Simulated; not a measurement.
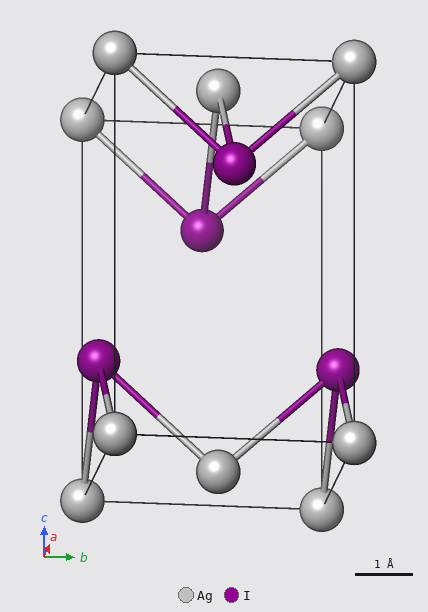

Crystal structure, ball-and-stick style, seen from a general direction. The lines enclose the conventional unit cell; boundary atoms appear with their images.

Cell parameters: a = 4.25 Å, b = 4.25 Å, c = 6.98 Å, α = 90.00°, β = 90.00°, γ = 90.00°.

A stick is drawn for Ag–I up to 3.63 Å (cut-off distances).

**Count the atoms and give the formula.**

AgI. The cell holds 2 Ag, 2 I, counting shared atoms by their share.

**What space-group symmetry does the structure have?**

P4/nmm (No. 129), with Ag on 2a and I on 2c.

**Does the bonding give isolated units, chains, sheets or a framework?**

The contacts within bonding distance build AgI layers parallel to (001).

Its origin is a structure listed in the Materials Project. The cell was then strained or its atoms displaced on purpose. A calculation with the program used it as input.

The PBEsol single point behind this (4 atoms in its input) took 4.3 s of wall time on one thread (processor not recorded). Command: `dft run input.yaml --threads 1 --pin off --max-ram 1228MiB --backend cpu --events-out ev --progress --plain --runs-dir out`. The program was a development build.
